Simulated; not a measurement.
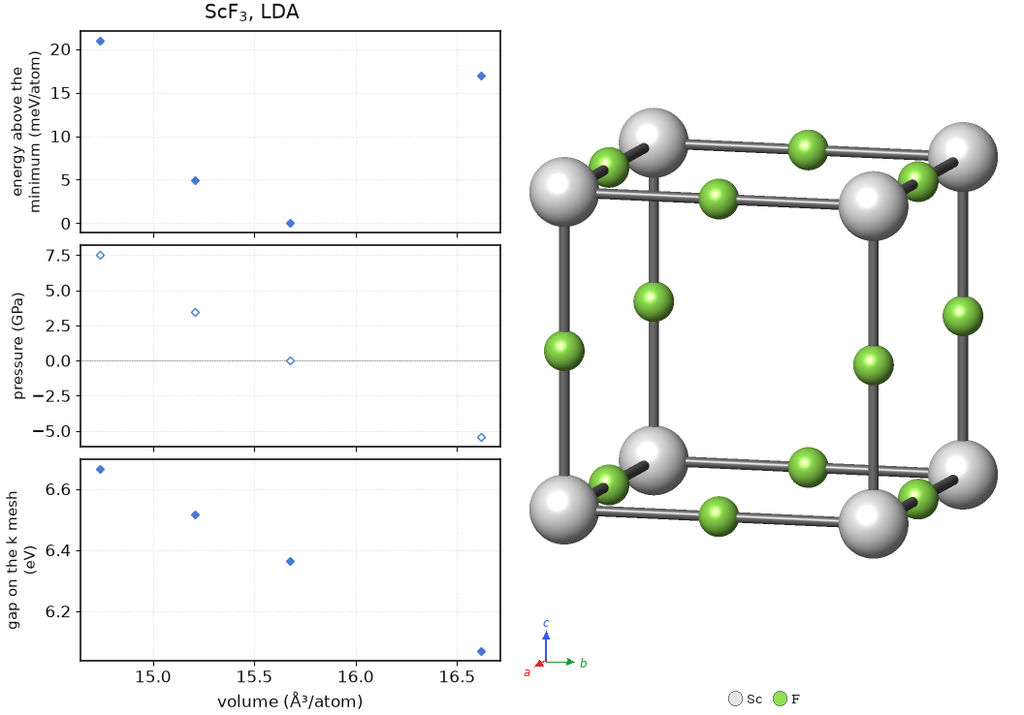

The figure shows the energy above the minimum, pressure and gap on the k mesh against volume for ScF₃, space group Pm-3m (No. 221). The conventional cell is drawn beside the plot.

Cell as given: a = 3.973 Å, b = 3.973 Å, c = 3.973 Å, α = 90.00°, β = 90.00°, γ = 90.00°; 4 atoms.

Method: third-order Birch-Murnaghan fit to density functional energies at scaled volumes of the given relaxed cell, shape and atoms relaxed at each volume (as far as symmetry leaves them free); energies count from the fitted minimum; plane waves with PAW datasets, Γ-centred k mesh. Level: LDA, no spin polarisation.

- wave cutoff: 420 eV
- k mesh: 6×6×6
- occupations: Gaussian
- smearing width: 0.02 eV

The point at volume 16.148 Å³/atom is left out of the plot. What does the calculation give there?

```
volume (Å³/atom)  energy above the minimum (meV/atom)  pressure (GPa)  gap on the k mesh (eV)
          16.148                                  4.5           -2.96                   6.215
```

Wall times with 4 atoms in the input, where recorded: LDA single point (4 runs), 0.74 to 0.92 s each; LDA cell relaxation, 5.2 s. They ran on one thread of Intel Xeon 6975P-C (Granite Rapids). The times give a sense of scale, and aren't a controlled comparison. The hosts were shared, and the program was a development build.
